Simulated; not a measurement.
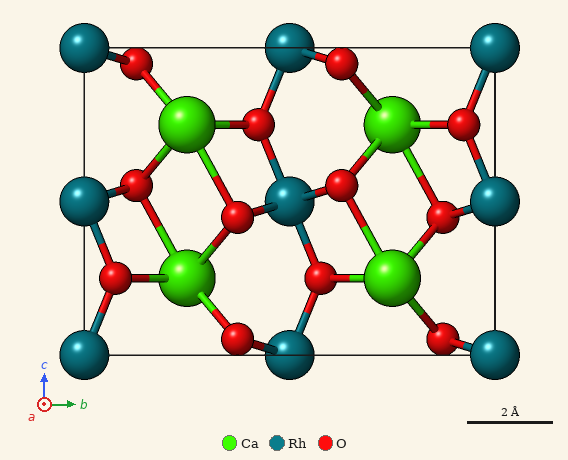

Ball-and-stick drawing of the structure, looking along the a axis. The conventional unit cell is drawn as a box.

The lattice constants are a = 3.105 Å, b = 9.698 Å, c = 7.253 Å, α = 90.00°, β = 90.00°, γ = 90.00°.

The composition is CaRhO$_{3}$.

Identify the Bravais lattice.

Answer. Base-centred orthorhombic.

Which atoms are bonded to Rh?

Answer. Each Rh has six O in a distorted octahedral arrangement at about 2.0 Å. Some metal-metal contacts may not be counted.

Describe the bonded network.

Answer. With all bonds counted the structure is a three-dimensional framework. Leaving out the bonds to Ca, what remains is RhO3 layers parallel to (010).

Starting structure: a structure listed in the Materials Project. Earlier steps of the study, as a rule a relaxation of our own, may have changed the cell and positions, so they can lie some per cent off the listed ones. It was the input of a calculation with the program.

Time and hardware: a run of the calculation behind this (10 atoms in its input, 3 SCF iterations) took 4.6 min of wall time on 2 threads of Intel Xeon Platinum 8259CL (Skylake/Cascade Lake), with a peak memory of 2.8 GiB. The host was shared, and the program was a development build.
